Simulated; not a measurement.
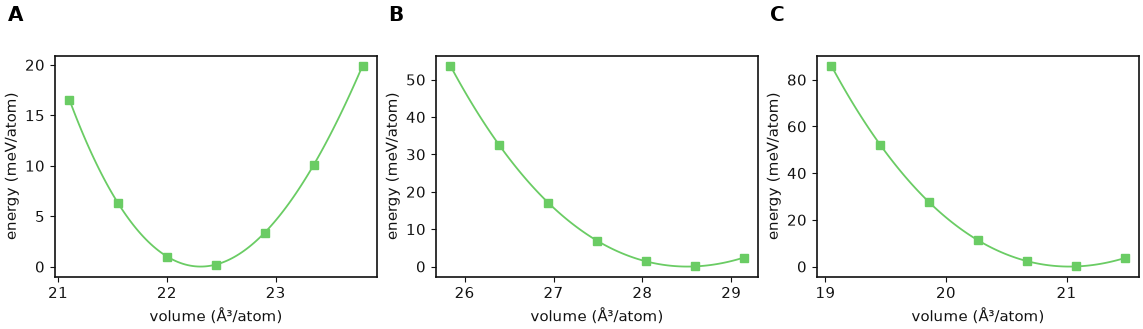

Each panel shows the energy against volume for one of these solids: CuTe, Pmmn (No. 59); InAs, F-43m (No. 216); PtSe₂, P-3m1 (No. 164).

Method: all-electron LAPW DFT, no spin polarisation; energies at scaled volumes of the given cell, shape and fractions fixed, counted from the fit's minimum, third-order Birch-Murnaghan fit. Level: r2SCAN.

Which panel belongs to which solid?

A is CuTe (energy from 0.20 meV/atom to 19.90 meV/atom, V0 22.31 Å³/atom, B0 72.9 GPa); B is InAs (energy from 0.05 meV/atom to 53.67 meV/atom, V0 28.51 Å³/atom, B0 57 GPa); C is PtSe₂ (energy from 0.05 meV/atom to 85.93 meV/atom, V0 21.02 Å³/atom, B0 122 GPa).

For CuTe, limits of the calculation: the atomic fractions, and in a volume scan the shape, are frozen while scaling, which makes layered, chain and framework solids too stiff.

For PtSe₂, limits of the calculation: spin-orbit coupling left out, heavy elements; the atomic fractions, and in a volume scan the shape, are frozen while scaling, which makes layered, chain and framework solids too stiff.

Timing: 3 timed runs behind this (r2SCAN equation of state; inputs of 2 to 4 atoms) needed 2 to 5.3 min of wall time each, on 1 to 2 threads of various Arm Neoverse and Intel Xeon processors. The hosts were shared, and the program was a development build.
